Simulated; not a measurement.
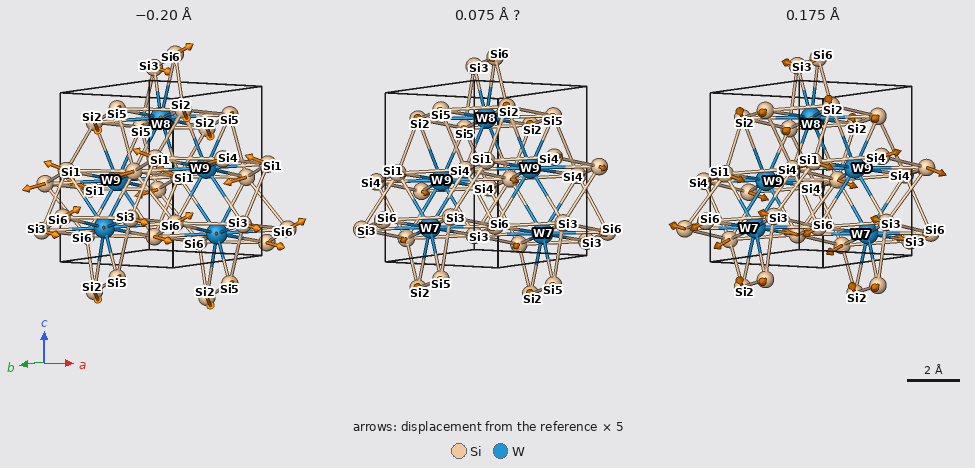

Energy scan for crystalline Si₂W (P6_222), in which a normal mode at the zone centre is frozen in with the cell fixed, the amplitude being the largest displacement of an atom. A ball-and-stick model of the cell of the calculation, seen from a free direction. Orange arrows: displacements from the reference.

The calculation used DFT PBEsol, scalar-relativistic, plane waves, PAW. Settings: plane-wave cutoff 420 eV; k-point mesh 12 × 12 × 6; occupations gaussian; smearing width 0.15 eV; no spin polarisation. Energies (free energies at the smearing named) are counted from the relaxed crystal.

```
largest displacement (Å)  energy change (meV/cell)
                  −0.200                      1123
                  −0.100                       273
                   0.000                         0
                   0.025                        17
                   0.050                        68
                   0.075                         ?
                   0.125                       429
                   0.150                       622
                   0.175                       853
```

### Estimate the missing energy from the other rows, and compare with the calculation.

A straight line between the two neighbours gives 188 meV/cell. A cubic through the four nearest rows (0.025, 0.050, 0.125, 0.150) gives, with Lagrange weights, (−0.3000)(17) + (1.0000)(68) + (0.5000)(429) + (−0.2000)(622) = 153 meV/cell. The calculation gives 153 meV/cell, so the cubic is right to the digits shown and the straight line 35 meV/cell too high, as the curve bends upwards here.

The whole profile:

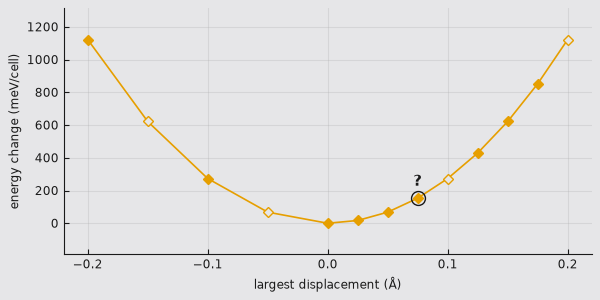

Wall-clock times, where recorded: PBEsol single point (9 runs, 9 atoms), 5.9 to 12 s each; PBEsol phonon run, 1.9 min. They ran on 2 threads of AMD EPYC 9R45 (Zen 5) or Intel Xeon Platinum 8175M (Skylake/Cascade Lake). Launch command: `dft run input.yaml --threads 2 --pin off --max-ram 5120MiB --backend cpu --events-out ev --progress --plain --runs-dir out`. This isn't a like-for-like benchmark. The hosts were shared, so the times are rough. The program was a development build.
